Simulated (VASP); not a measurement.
MoTe₂: optical-spectrum calculation (part 1 of 4)

MoTe₂ (6 atoms in the cell), computed with Kohn-Sham DFT of a periodic cell, PBE, VASP PAW PBE potentials, recommended, no spin polarisation (VASP 6.6.1).

The structure derives from an entry of the Crystallography Open Database.

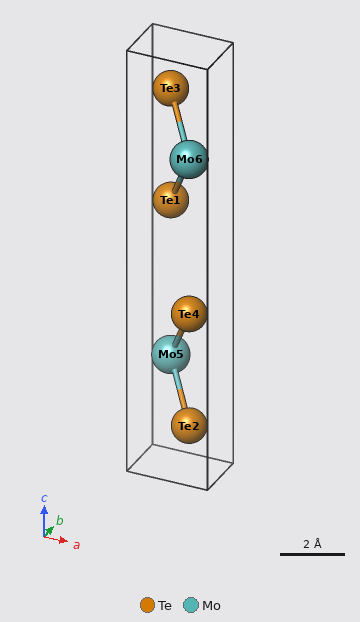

Fig. 1: The structure (ball-and-stick view of the cell of the calculation, seen slightly off an axis; atoms are numbered from 1 in the order of the input). An atom can appear more than once, as a periodic image.

### Key numbers

| quantity | value |
| --- | --- |
| outcome | converged |
| space group (tolerance 0.01 Å) | P6₃/mmc (194) |
| electrons treated | 52 |
| free energy | −35.9039 eV |
| gap on the k-point mesh | 0.67 eV |
| pressure | 3.71 GPa |
| largest force (length of the vector) | 0.011 eV/Å |
| hardware | 2 threads of Intel Xeon @ 2.50GHz (Skylake/Cascade Lake), 192 GiB of memory available, shared host |
| wall time | 3.3 min (CPU time 6.5 min) |
| peak memory | 0.51 GiB |

### INCAR
```
PREC = Accurate
ENCUT = 520
EDIFF = 1E-6
ISMEAR = 0
SIGMA = 0.03
LREAL = F
LASPH = T
NELM = 80
ALGO = Normal
ISIF = 2
LWAVE = F
LCHARG = F
GGA = PE
LOPTICS = T
NBANDS = 50
NEDOS = 1000
CSHIFT = 0.1
KPAR = 2
```

### KPOINTS
```
Automatic mesh
0
Gamma
  9 9 2
```

### POSCAR
```
Te2Mo                                   
1.0
    3.4956786110      0.0000000000      0.0000000000
   -1.7478393055      3.0273464806      0.0000000000
    0.0000000000      0.0000000000     13.6948374035
  Te              Mo            
     4     2
Direct
     0.3333333332999970    0.6666666667000030    0.6172428415994347
     0.6666666667000030    0.3333333332999970    0.1172428415994347
     0.3333333332999970    0.6666666667000030    0.8827571584005653
     0.6666666667000030    0.3333333332999970    0.3827571584005653
     0.3333333332999970    0.6666666667000030    0.2500000000000000
     0.6666666667000030    0.3333333332999970    0.7500000000000000
```

Launched with:
```bash
cat potpaw_PBE.64/Te/POTCAR potpaw_PBE.64/Mo_sv/POTCAR > POTCAR
mpirun -np 2 vasp_std > vasp.out
```

### OSZICAR
```
N       E                     dE             d eps       ncg     rms          rms(c)
DAV:   1     0.392077927926E+03    0.39208E+03   -0.25844E+04  2616   0.938E+02
DAV:   2    -0.196263373534E+02   -0.41170E+03   -0.39344E+03  2868   0.253E+02
DAV:   3    -0.368906097854E+02   -0.17264E+02   -0.16990E+02  2894   0.477E+01
DAV:   4    -0.371482553320E+02   -0.25765E+00   -0.25747E+00  2800   0.584E+00
DAV:   5    -0.371548225885E+02   -0.65673E-02   -0.65670E-02  2844   0.911E-01    0.220E+01
DAV:   6    -0.363738469162E+02    0.78098E+00   -0.35860E+00  2620   0.897E+00    0.922E+00
DAV:   7    -0.363870752572E+02   -0.13228E-01   -0.27781E+00  2466   0.733E+00    0.612E+00
DAV:   8    -0.359020840323E+02    0.48499E+00   -0.71972E-01  2464   0.426E+00    0.172E+00
DAV:   9    -0.359079303938E+02   -0.58464E-02   -0.92732E-02  2830   0.102E+00    0.113E+00
DAV:  10    -0.359044859885E+02    0.34444E-02   -0.64645E-03  2634   0.371E-01    0.511E-01
DAV:  11    -0.359042903984E+02    0.19559E-03   -0.49098E-04  3172   0.888E-02    0.371E-01
DAV:  12    -0.359039272210E+02    0.36318E-03   -0.66581E-04  2616   0.117E-01    0.126E-01
DAV:  13    -0.359039490454E+02   -0.21824E-04   -0.44651E-05  2668   0.237E-02    0.373E-02
DAV:  14    -0.359039468990E+02    0.21464E-05   -0.31280E-06  2514   0.717E-03    0.252E-02
DAV:  15    -0.359039484822E+02   -0.15832E-05   -0.66729E-07  1962   0.314E-03    0.133E-02
DAV:  16    -0.359039484033E+02    0.78886E-07   -0.66855E-07  1828   0.382E-03
   1 F= -.35903948E+02 E0= -.35903948E+02  d E =-.163601E-11
 imaginary and real dielectric function
```

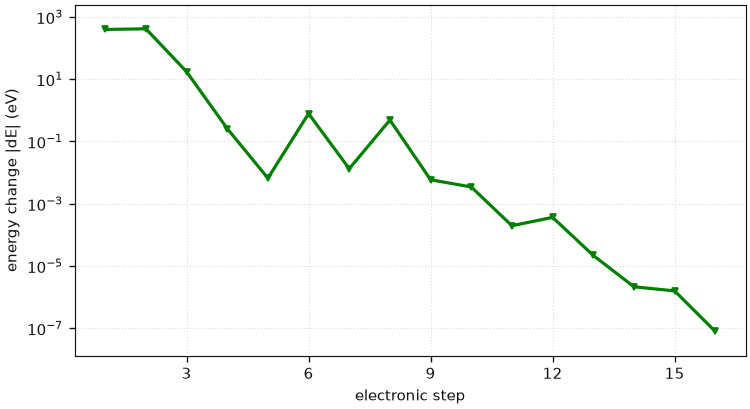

Fig. 2: Convergence of the self-consistent field: energy change |dE| against the electronic step. It takes 16 electronic steps. The density is held fixed in the first few steps, and dE rises again when its update begins.

### Parts of OUTCAR
```
PREC = Accurate
   ENCUT = 520
   EDIFF = 1E-6
   ISMEAR = 0
   LREAL = F
   LASPH = T
   NELM = 80
   ISIF = 2
   GGA = PE

 ion  position               nearest neighbor table
   1  0.333  0.667  0.617-   6 2.72   6 2.72   6 2.72   3 3.64
   2  0.667  0.333  0.117-   5 2.72   5 2.72   5 2.72   4 3.64
   3  0.333  0.667  0.883-   6 2.72   6 2.72   6 2.72   1 3.64
   4  0.667  0.333  0.383-   5 2.72   5 2.72   5 2.72   2 3.64
   5  0.333  0.667  0.250-   2 2.72   4 2.72   2 2.72   4 2.72   2 2.72   4 2.72
   6  0.667  0.333  0.750-   1 2.72   3 2.72   1 2.72   3 2.72   1 2.72   3 2.72

  LATTYP: Found a hexagonal cell.
 ALAT       =     3.4956786110
 C/A-ratio  =     3.9176477381

  Lattice vectors:

 A1 = (   3.4956786110,   0.0000000000,   0.0000000000)
 A2 = (  -1.7478393055,   3.0273464806,   0.0000000000)
 A3 = (   0.0000000000,   0.0000000000,  13.6948374035)

Analysis of symmetry for initial positions (statically):
=====================================================================
 Subroutine PRICEL returns:
 Original cell was already a primitive cell.

 Routine SETGRP: Setting up the symmetry group for a
 hexagonal supercell.

 Subroutine GETGRP returns: Found 24 space group operations
 (whereof 12 operations were pure point group operations)
 out of a pool of 24 trial point group operations.

The static configuration has the point symmetry D_3d.
 The point group associated with its full space group is D_6h.

Analysis of symmetry for dynamics (positions and initial velocities):
=====================================================================
 Subroutine PRICEL returns:
 Original cell was already a primitive cell.

 Routine SETGRP: Setting up the symmetry group for a
 hexagonal supercell.

 Subroutine GETGRP returns: Found 24 space group operations
 (whereof 12 operations were pure point group operations)
 out of a pool of 24 trial point group operations.

The dynamic configuration has the point symmetry D_3d.
 The point group associated with its full space group is D_6h.

 Subroutine INISYM returns: Found 24 space group operations
 (whereof 12 operations are pure point group operations),
 and found     1 'primitive' translations

----------------------------------------------------------------------------------------

                                     Primitive cell

  volume of cell :     144.9274

  direct lattice vectors                    reciprocal lattice vectors
     3.495678611  0.000000000  0.000000000     0.286067488  0.165161141  0.000000000
    -1.747839306  3.027346481  0.000000000     0.000000000  0.330322283  0.000000000
     0.000000000  0.000000000 13.694837403     0.000000000  0.000000000  0.073020217

  length of vectors
     3.495678611  3.495678611 13.694837403     0.330322283  0.330322283  0.073020217

  position of ions in fractional coordinates (direct lattice)
     0.333333333  0.666666667  0.617242842
     0.666666667  0.333333333  0.117242842
     0.333333333  0.666666667  0.882757158
     0.666666667  0.333333333  0.382757158
     0.333333333  0.666666667  0.250000000
     0.666666667  0.333333333  0.750000000

  ion indices of the primitive-cell ions
   primitive index   ion index
                 1           1
                 2           2
                 3           3
                 4           4
                 5           5
                 6           6

----------------------------------------------------------------------------------------

 KPOINTS: Automatic mesh

Automatic generation of k-mesh.
 Grid dimensions read from file:
 generate k-points for:    9    9    2

 Generating k-lattice:

  Cartesian coordinates                     Fractional coordinates (reciprocal lattice)
     0.031785276  0.018351238  0.000000000     0.111111111  0.000000000  0.000000000
     0.000000000  0.036702476  0.000000000     0.000000000  0.111111111  0.000000000
     0.000000000  0.000000000  0.036510109     0.000000000  0.000000000  0.500000000

  Length of vectors
     0.036702476  0.036702476  0.036510109

  Shift w.r.t. Gamma in fractional coordinates (k-lattice)
     0.000000000  0.000000000  0.000000000

 Subroutine IBZKPT returns following result:
 ===========================================

 Found     24 irreducible k-points:

 Following reciprocal coordinates:
            Coordinates               Weight
  0.000000  0.000000  0.000000      1.000000
  0.111111  0.000000  0.000000      6.000000
  0.222222  0.000000  0.000000      6.000000
  0.333333  0.000000  0.000000      6.000000
  0.444444  0.000000  0.000000      6.000000
  0.111111  0.111111  0.000000      6.000000
  0.222222  0.111111  0.000000     12.000000
  0.333333  0.111111  0.000000     12.000000
  0.444444  0.111111  0.000000      6.000000
  0.222222  0.222222  0.000000      6.000000
  0.333333  0.222222  0.000000     12.000000
  0.333333  0.333333  0.000000      2.000000
  0.000000  0.000000  0.500000      1.000000
  0.111111  0.000000  0.500000      6.000000
  0.222222  0.000000  0.500000      6.000000
  0.333333  0.000000  0.500000      6.000000
  0.444444  0.000000  0.500000      6.000000
  0.111111  0.111111  0.500000      6.000000
  0.222222  0.111111  0.500000     12.000000
  0.333333  0.111111  0.500000     12.000000
  0.444444  0.111111  0.500000      6.000000
  0.222222  0.222222  0.500000      6.000000
  0.333333  0.222222  0.500000     12.000000
  0.333333  0.333333  0.500000      2.000000
   k-points           NKPTS =     24   k-points in BZ     NKDIM =     24   number of bands    NBANDS=     50
   number of dos      NEDOS =   1000   number of ions     NIONS =      6
   total plane-waves  NPLWV =  84672
   dimension x,y,z NGX =    28 NGY =   28 NGZ =  108
   dimension x,y,z NGXF=    56 NGYF=   56 NGZF=  216
   ions per type =               4   2
   NGX,Y,Z   is equivalent  to a cutoff of  13.32, 13.32, 13.11 a.u.
   NGXF,Y,Z  is equivalent  to a cutoff of  26.63, 26.63, 26.22 a.u.
 SYSTEM =  unknown system
   PREC   = accura    normal or accurate (medium, high low for compatibility)
   ISTART =      0    job   : 0-new  1-cont  2-samecut
   ICHARG =      2    charge: 1-file 2-atom 10-const
   ISPIN  =      1    spin polarized calculation?
   LNONCOLLINEAR =      F non collinear calculations
   LSORBIT =      F    spin-orbit coupling
   LASPH  =      T    aspherical Exc in radial PAW
   ENCUT  =  520.0 eV  38.22 Ry    6.18 a.u.   6.50  6.50 25.46*2*pi/ulx,y,z
   NELM   =     80;   NELMIN=  2; NELMDL= -5     # of ELM steps
   EDIFF  = 0.1E-05   stopping-criterion for ELM
   LREAL  =      F    real-space projection
   EDIFFG = 0.1E-04   stopping-criterion for IOM
   NSW    =      0    number of steps for IOM
   IBRION =     -1    ionic relax: 0-MD 1-quasi-New 2-CG
   NFREE  =      0    steps in history (QN), initial steepest desc. (CG)
   ISIF   =      2    stress and relaxation
   ISYM   =      2    0-nonsym 1-usesym 2-fastsym
   POTIM  = 0.5000    time-step for ionic-motion
   TEBEG  =    0.0;   TEEND  =   0.0 temperature during run
   PSTRESS=    0.0 pullay stress
   NELECT =      52.0000    total number of electrons
   NUPDOWN=      -1.0000    fix difference up-down
   EMIN   =  10.00;   EMAX   =-10.00  energy-range for DOS
   EFERMI =   0.00;   METHOD = LEGACY
   ISMEAR =     0;   SIGMA  =   0.03  broadening in eV -4-tet -1-fermi 0-gaus
   EFERMI_NEDOS =   21; number of points for ismear=-14 and -15
   IALGO  =     38    algorithm
   IMIX   =      4    mixing-type and parameters
     AMIX     =   0.40;   BMIX     =  1.00
     AMIX_MAG =   1.60;   BMIX_MAG =  1.00
  volume/ion in A,a.u.               =      24.15       163.00
  Fermi-wavevector in a.u.,A,eV,Ry     =   1.163302  2.198322 18.412374  1.353271
  Thomas-Fermi vector in A             =   2.299853
   LORBIT       =      0    0 simple, 1 ext, 2 COOP (PROOUT), +10 PAW based schemes
   GGA     = PE    functional components
   LHFCALC =     F    Hartree Fock is set to
   AEXX    =    0.0000 exact exchange contribution
   IVDW    =     0    specifies the selected vdW correction
   LEPSILON=     F    determine dielectric tensor
   LRPA    =     F    only Hartree local field effects (RPA)
 non-spin polarized calculation
 Gauss-broadening in eV      SIGMA  =   0.03
  energy-cutoff  :      520.00
  volume of cell :      144.93
 maximum number of plane-waves:      3974
 NGX is ok and might be reduce to    28
   NGX = 13   NGY = 13   NGZ = 51

 number of electron      51.9999999 magnetization

 Free energy of the ion-electron system (eV)
  ---------------------------------------------------
  ext. energy  EPLUGINS =         0.00000000
  ---------------------------------------------------
  free energy    TOTEN  =       -35.90394840 eV

  energy without entropy =      -35.90394840  energy(sigma->0) =      -35.90394840

 E-fermi :   8.7704     XC(G=0): -10.6463     alpha+bet :-14.2052

 val. band max:        8.6431933976   @ k =   0.0000   0.0000   0.0000
 cond. band min:       9.3084609269   @ k =   0.2222   0.2222   0.0000
 fundamental gap:      0.6652675293
 Fermi energy:         8.7703803266

 k-point     1 :       0.0000    0.0000    0.0000
  band No.  band energies     occupation
      1     -52.2105      2.00000
      2     -52.2105      2.00000
      3     -26.3878      2.00000
      4     -26.3878      2.00000
      5     -26.2459      2.00000
      6     -26.2459      2.00000
      7     -26.2459      2.00000
      8     -26.2459      2.00000
      9      -4.5825      2.00000
     10      -4.1378      2.00000
     11      -3.7825      2.00000
     12      -3.1051      2.00000
     13       2.5168      2.00000
     14       4.0876      2.00000
     15       5.2502      2.00000
     16       6.8123      2.00000
     17       6.8123      2.00000
     18       6.8338      2.00000
     19       6.8338      2.00000
     20       7.4477      2.00000
     21       7.5831      2.00000
     22       7.5831      2.00000
     23       7.6318      2.00000
     24       7.6318      2.00000
     25       8.4710      2.00000
     26       8.6432      2.00000
     27      11.5164      0.00000
     28      11.5164      0.00000
     29      11.6994      0.00000
     30      11.6994      0.00000
     31      11.7106      0.00000
     32      11.7106      0.00000
     33      12.0562      0.00000
     34      12.0562      0.00000
     35      14.4779      0.00000
     36      14.8793      0.00000
     37      15.9168      0.00000
     38      16.1276      0.00000

 k-point     2 :       0.1111    0.0000    0.0000
  band No.  band energies     occupation
      1     -52.2093      2.00000
      2     -52.2093      2.00000
      3     -26.3842      2.00000
      4     -26.3842      2.00000
      5     -26.2622      2.00000
      6     -26.2622      2.00000
      7     -26.2497      2.00000
      8     -26.2497      2.00000
      9      -4.4036      2.00000
     10      -3.9623      2.00000
     11      -3.6464      2.00000
     12      -2.9900      2.00000
     13       2.7148      2.00000
     14       4.2731      2.00000
     15       5.1760      2.00000
     16       6.4131      2.00000
     17       6.4639      2.00000
     18       6.9495      2.00000
     19       6.9865      2.00000
     20       7.0204      2.00000
     21       7.3483      2.00000
     22       7.4142      2.00000
     23       7.5018      2.00000
     24       7.5595      2.00000
     25       8.4319      2.00000
     26       8.6169      2.00000
     27      11.0109      0.00000
     28      11.0134      0.00000
     29      11.0852      0.00000
     30      11.1660      0.00000
     31      11.3051      0.00000
     32      11.5726      0.00000
     33      11.7308      0.00000
     34      11.9002      0.00000
     35      15.0870      0.00000
     36      15.5379      0.00000
     37      15.8534      0.00000
     38      16.5691      0.00000

 k-point     3 :       0.2222    0.0000    0.0000
  band No.  band energies     occupation
      1     -52.2061      2.00000
      2     -52.2061      2.00000
      3     -26.3751      2.00000
      4     -26.3751      2.00000
      5     -26.3035      2.00000
      6     -26.3035      2.00000
      7     -26.2593      2.00000
      8     -26.2593      2.00000
      9      -3.8930      2.00000
     10      -3.4686      2.00000
     11      -3.2580      2.00000
     12      -2.6693      2.00000
     13       3.2350      2.00000
     14       4.6828      2.00000
     15       4.9209      2.00000
     16       5.3735      2.00000
     17       5.6017      2.00000
     18       5.9610      2.00000
     19       6.8440      2.00000
     20       6.9429      2.00000
     21       7.0749      2.00000
     22       7.3117      2.00000
     23       7.3985      2.00000
     24       7.5086      2.00000
     25       7.8007      2.00000
     26       7.9737      2.00000
     27       9.9332      0.00000
     28      10.4559      0.00000
     29      10.5444      0.00000
     30      10.5888      0.00000
     31      11.0273      0.00000
     32      11.2848      0.00000
     33      11.6790      0.00000
     34      12.2260      0.00000
     35      14.8907      0.00000
     36      15.4625      0.00000
     37      15.5885      0.00000
     38      15.6803      0.00000

 k-point     4 :       0.3333    0.0000    0.0000
  band No.  band energies     occupation
      1     -52.2025      2.00000
      2     -52.2025      2.00000
      3     -26.3648      2.00000
      4     -26.3647      2.00000
      5     -26.3499      2.00000
      6     -26.3499      2.00000
      7     -26.2702      2.00000
      8     -26.2702      2.00000
      9      -3.1518      2.00000
     10      -2.7816      2.00000
     11      -2.6990      2.00000
     12      -2.2407      2.00000
     13       3.5625      2.00000
     14       4.0472      2.00000
     15       4.3165      2.00000
     16       4.4265      2.00000
     17       4.6816      2.00000
     18       5.3942      2.00000
     19       6.3708      2.00000
     20       6.4963      2.00000
     21       6.5403      2.00000
     22       7.2461      2.00000
     23       7.2726      2.00000
     24       7.5135      2.00000
     25       7.7258      2.00000
     26       7.9291      2.00000
     27       9.7010      0.00000
     28      10.0769      0.00000
     29      10.3500      0.00000
     30      10.3873      0.00000
     31      10.7637      0.00000
     32      11.7180      0.00000
     33      12.1192      0.00000
     34      12.4328      0.00000
     35      13.5486      0.00000
     36      14.4373      0.00000
     37      14.4386      0.00000
     38      14.8587      0.00000
```
